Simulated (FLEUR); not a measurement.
# A series of single points on GaAs

System: GaAs (2 atoms in the cell).
Method: Kohn-Sham DFT of a periodic cell, LDA, all-electron, no spin polarisation (FLEUR MaX-R8.1 (later development tree)).

The 5 runs differ only in the geometry, by an even scaling of the cell at fixed fractional positions. The structure derives from an entry of the Crystallography Open Database.

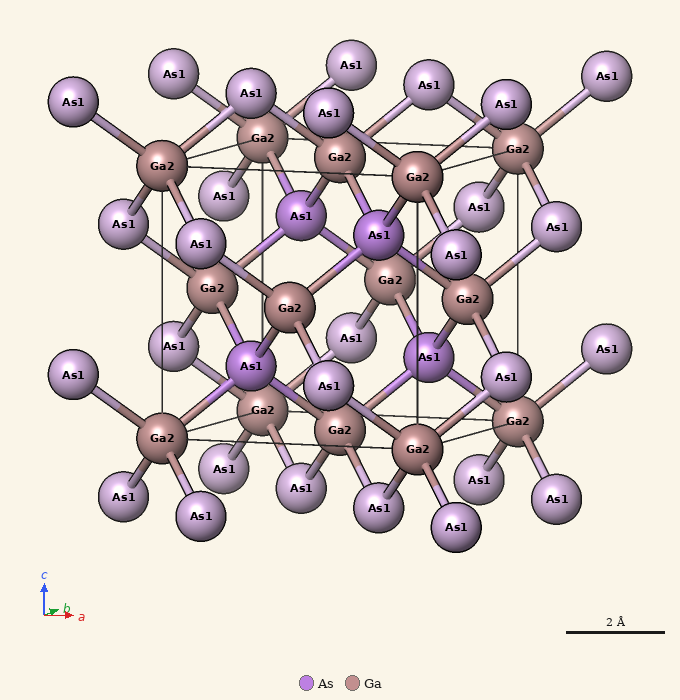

Figure 1. The structure of run 3 (ball-and-stick view of the cell 4 times as large as that of the calculation, set on its symmetry axes, seen slightly off an axis; neighbours outside the cell are drawn fainter; atoms are numbered from 1 in the order of the input). An atom can appear more than once, as a periodic image.

### Input of run 3
```
<?xml version="1.0" encoding="UTF-8" standalone="no"?>
<fleurInput fleurInputVersion="0.39">
   <comment>
      GaAs                                                                                                
   </comment>
   <calculationSetup>
      <cutoffs Kmax="4.71" Gmax="14.6" GmaxXC="14.6" numbands="0"/>
      <scfLoop itmax="60" minDistance="0.00001" maxIterBroyd="15" imix="Anderson" alpha="0.05" precondParam="0.0" spinf="2.0" sdNocoIR="T"/>
      <coreElectrons ctail="T" frcor="F" kcrel="0" coretail_lmax="0"/>
      <xcFunctional name="vwn" relativisticCorrections="F"/>
      <magnetism jspins="1"/>
      <soc l_soc="F" theta="0.0" phi="0.0" spav="F"/>
      <expertModes spex="0" secvar="F"/>
      <geometryOptimization l_f="F" forcealpha="1.0" forcemix="BFGS" epsdisp="0.00001" epsforce="0.00001"/>
      <ldaU l_linMix="F" mixParam="0.05" spinf="1.0"/>
   </calculationSetup>
   <cell>
      <bzIntegration valenceElectrons="42.0" mode="hist" fermiSmearingEnergy="0.00183747">
         <kPointListSelection listName="default-1"/>
         <!-- k-points included here -->
         <xi:include xmlns:xi="http://www.w3.org/2001/XInclude" href="kpts.xml"> </xi:include>
      </bzIntegration>
      <!-- symmetry operations included here -->
      <xi:include xmlns:xi="http://www.w3.org/2001/XInclude" href="sym.xml"> </xi:include>
      <bulkLattice scale="1.0000000000">
         <bravaisMatrix>
            <row-1>    0.0000000000000000     5.3419722953255091     5.3419722953255091</row-1>
            <row-2>    5.3419722953255091     0.0000000000000000     5.3419722953255091</row-2>
            <row-3>    5.3419722953255091     5.3419722953255091     0.0000000000000000</row-3>
         </bravaisMatrix>
      </bulkLattice>
   </cell>
   <atomSpecies>
      <species name="Arsenic (As)" element="As" atomicNumber="33">
         <mtSphere radius="2.08" gridPoints="707" logIncrement="0.017"/>
         <atomicCutoffs lmax="9" lnonsphr="9"/>
         <electronConfig flipSpins="F">
            <coreConfig>(1s1/2) (2s1/2) (2p1/2) (2p3/2) (3s1/2)</coreConfig>
            <valenceConfig>(3p1/2) (3p3/2) (4s1/2) (3d3/2) (3d5/2) (4p1/2) (4p3/2)</valenceConfig>
            <stateOccupation state="(4p1/2)" spinUp="0.500000" spinDown="0.500000"/>
            <stateOccupation state="(4p3/2)" spinUp="1.000000" spinDown="1.000000"/>
         </electronConfig>
         <energyParameters s="4" p="4" d="3" f="4"/>
         <lo type="SCLO" l="1" n="3" eDeriv="0"/>
         <lo type="SCLO" l="1" n="3" eDeriv="1"/>
         <lo type="HELO" l="2" n="4" eDeriv="0"/>
         <lo type="HELO" l="2" n="4" eDeriv="1"/>
         <lo type="SCLO" l="0" n="4" eDeriv="2"/>
         <lo type="SCLO" l="3" n="4" eDeriv="2"/>
      </species>
      <species name="Gallium (Ga)" element="Ga" atomicNumber="31">
         <mtSphere radius="2.08" gridPoints="707" logIncrement="0.017"/>
         <atomicCutoffs lmax="9" lnonsphr="9"/>
         <electronConfig flipSpins="F">
            <coreConfig>(1s1/2) (2s1/2) (2p1/2) (2p3/2)</coreConfig>
            <valenceConfig>(3s1/2) (3p1/2) (3p3/2) (4s1/2) (3d3/2) (3d5/2) (4p1/2) (4p3/2)</valenceConfig>
            <stateOccupation state="(4p1/2)" spinUp="0.166667" spinDown="0.166667"/>
            <stateOccupation state="(4p3/2)" spinUp="0.333333" spinDown="0.333333"/>
         </electronConfig>
         <energyParameters s="4" p="4" d="3" f="4"/>
         <lo type="SCLO" l="0" n="3" eDeriv="0"/>
         <lo type="SCLO" l="1" n="3" eDeriv="0"/>
         <lo type="SCLO" l="1" n="3" eDeriv="1"/>
         <lo type="HELO" l="2" n="4" eDeriv="0"/>
         <lo type="HELO" l="2" n="4" eDeriv="1"/>
         <lo type="SCLO" l="3" n="4" eDeriv="2"/>
      </species>
   </atomSpecies>
   <atomGroups>
      <atomGroup species="Arsenic (As)">
         <relPos label="                   1">-1.000/4.000 -1.000/4.000 -1.000/4.000</relPos>
         <force calculate="T" relaxXYZ="TTT"/>
      </atomGroup>
      <atomGroup species="Gallium (Ga)">
         <relPos label="                   2">.0000000000 .0000000000 .0000000000</relPos>
         <force calculate="T" relaxXYZ="TTT"/>
      </atomGroup>
   </atomGroups>
   <output dos="F" band="F" slice="F">
      <checks vchk="F" cdinf="F"/>
      <bandDOS minEnergy="-.5*Htr" maxEnergy="0.5*Htr" sigma="0.015" storeEVData="T"/>
      <vacuumDOS vacdos="F" integ="F" star="F" nstars="0" locx1="0.0" locy1="0.0" locx2="0.0" locy2="0.0" nstm="0" tworkf="0.0"/>
      <unfoldingBand unfoldBand="F" supercellX="1" supercellY="1" supercellZ="1"/>
      <plotting iplot="0" polar="F">
         <plot TwoD="T" vec1="  1.0  0.0  0.0" vec2="  0.0  1.0  0.0" vec3="  0.0  0.0  1.0" zero="  0.0  0.0  0.0" file="plot"/>
      </plotting>
      <chargeDensitySlicing numkpt="0" minEigenval="0.0" maxEigenval="0.0" nnne="0" pallst="F"/>
      <specialOutput eonly="F"/>
      <moessbauerParams electricFieldGradient="T" isomerShift="T" coreHyperfine="T" valenceHyperfine="T"/>
      <magneticCircularDichroism mcd="F" energyLo="-10.0" energyUp="0.0"/>
   </output>
  <!-- We include the file relax.xml here to enable relaxations (see documentation) -->
  <xi:include xmlns:xi="http://www.w3.org/2001/XInclude" href="relax.xml"> <xi:fallback/> </xi:include>
</fleurInput>
```

Command:
```bash
inpgen -f crystal.txt -profile fastHighL; fleur_MPI
```

Lattice vectors (Å) and fractional positions of run 3:
```
   0.000000    2.826850    2.826850
   2.826850    0.000000    2.826850
   2.826850    2.826850    0.000000
As  0.750000  0.750000  0.750000
Ga  0.000000  0.000000  0.000000
```

Run 4 has the same physical settings and fractional positions; its lattice vectors (Å) are:
```
   0.000000    2.864050    2.864050
   2.864050    0.000000    2.864050
   2.864050    2.864050    0.000000
```

### Results, with one run withheld

| run | volume per atom (Å³) | free energy per atom, from the lowest run given (meV) | gap on the mesh (eV) |
| --- | --- | --- | --- |
| 1 | 21.234 | 5.22 | 0.75 |
| 2 | 21.686 | 0.00 | 0.59 |
| 3 | 22.590 | 2.86 | 0.28 |
| 4 | 23.493 | ? | ? |
| 5 | 23.945 | 33.69 | 0.00 |

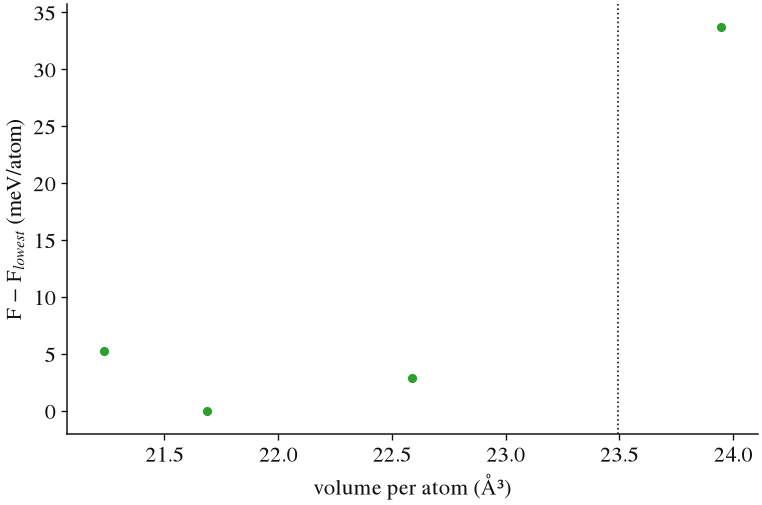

Figure 2. Free energy per atom of the runs given; the dotted line marks run 4.

What should run 4 give?

A quadratic polynomial in V^(−2/3) (the Birch–Murnaghan form), fitted to the 4 runs given, misses them by at most 0.05 meV per atom. With x = V^(−2/3) − 0.12613 Å⁻², it reads F = 0.34772 − 1819.7 x + 6.8966e+05 x² (meV per atom). At run 4 it gives 20.30 meV per atom, and the run itself gives 20.42. The fit has its minimum at 21.978 Å³ per atom, where V d²F/dV² gives 72.6 GPa: the bulk modulus at this level, since symmetry fixes the shape and the positions. The gap on the mesh lies between 0.00 eV (run 4) and 0.75 eV (run 1); run 4 has 0.00 eV. These are gaps of this functional on this mesh, which can miss the band edges; they aren't the measured gap.

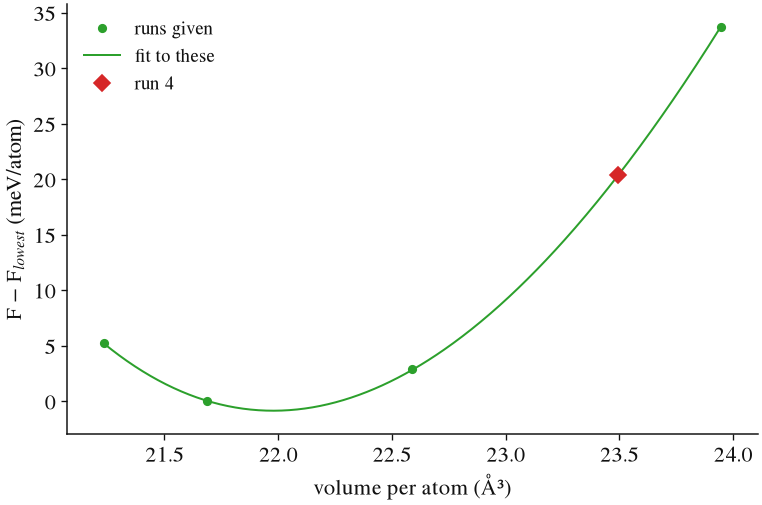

Figure 3. The fit and the withheld run.

### Output (run 4)
```
Welcome to FLEUR        (www.flapw.de)
      MaX-Release 8.1          (www.max-centre.eu)

 ========== k-point set info ==========
 Selected k-point list: default-1
 k-point list type: mesh
 8 x 8 x 8
 Number of k points: 29

 ------------Calculation Setup---------------------------
 Number of MPI-tasks      :            1
 Number of PE/node        :            1
 Number of OMP-threads    :            1
 Most efficient MPI parallelization for:
           1          29
 Additional eigenvalue parallelization possible
 Number of basis functions:          652
 Approximate size of matrices (H+S) per k-point:         0.013 GB
 --------------------------------------------------------

 Iteration:     1   Distance:       6.37463236 me/bohr^3

 Iteration:     2   Distance:       5.85957805 me/bohr^3

 Iteration:     3   Distance:       3.26965975 me/bohr^3

 Iteration:     4   Distance:       0.91837609 me/bohr^3

 Iteration:     5   Distance:       0.78359063 me/bohr^3

 Iteration:     6   Distance:       0.14836279 me/bohr^3

 Iteration:     7   Distance:       0.05782234 me/bohr^3

 Iteration:     8   Distance:       0.05645084 me/bohr^3

 Iteration:     9   Distance:       0.00606967 me/bohr^3

 Iteration:    10   Distance:       0.00225771 me/bohr^3

 Iteration:    11   Distance:       0.00142199 me/bohr^3

 Iteration:    12   Distance:       0.00010265 me/bohr^3

 Iteration:    13   Distance:       0.00009744 me/bohr^3

 Iteration:    14   Distance:       0.00000354 me/bohr^3

 ********************************************************************
 Run finished successfully
 Stop message:
   all done
 ********************************************************************
```

Timing: 5 timed runs behind this (LDA equation of state; inputs of 2 atoms) took 93 s to 1.9 min of wall time each (median 1.7 min), on one thread of Intel Xeon Platinum 8259CL (Skylake/Cascade Lake). The hosts were shared with other jobs, which can slow a run.
